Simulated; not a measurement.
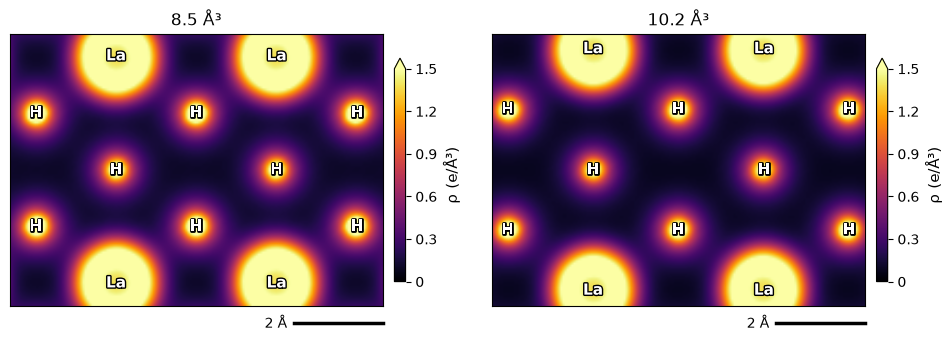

LaH₃. The valence pseudo-density of cells scaled evenly to different volumes (given per atom above each panel), on the (011̄) plane of each (indices in the axes of the cell below), at one length scale and on one colour scale.

A structure from a database of computed crystals, not necessarily the ambient phase.

The calculation used an electronic-structure code, Kohn-Sham DFT of a periodic cell, PBE, built-in PAW.

The density is the valence pseudo-density of a PAW calculation; it isn't the true density close to the nuclei.

The largest cell:

```xyz
4
Lattice="0.0000 2.7324 2.7324 2.7324 0.0000 2.7324 2.7324 2.7324 0.0000" Properties=species:S:1:pos:R:3 pbc="T T T"
La    0.0000    0.0000    0.0000
H     1.3662    1.3662    1.3662
H     4.0986    4.0986    4.0986
H     2.7324    2.7324    2.7324
```

| volume (Å³/atom) | La–H contact in the plane (Å) | ρ at its midpoint (e/Å³) | pressure (GPa) | 
| --- | --- | --- | --- |
| 8.48 | 2.225 | 0.577 | 30.0 | 
| 9.73 | 2.329 | ? | ? | 
| 10.20 | 2.366 | 0.427 | 5.0 | 

What values belong in the row with question marks?

Over the known rows ln ρ falls by 2.14 per Å of La–H distance (the line through the two), which gives 0.462 e/Å³ at 2.329 Å; the calculation gives 0.461 e/Å³. For the pressure, a straight line in volume between the neighbouring rows gives 11.8 GPa; the calculation gives 10.0, lower because pressure rises ever faster on compression.

Timing: 3 timed runs behind this (PBE cell relaxation; inputs of 4 atoms) took 2.3 to 2.9 s of wall time each, on 2 threads of Arm Neoverse V2. Launch command: `dft run input.yaml --threads 2 --pin off --max-ram 5632MiB --backend cpu --events-out ev --progress --plain --runs-dir out`. The hosts were shared with other jobs. The program was a development build.
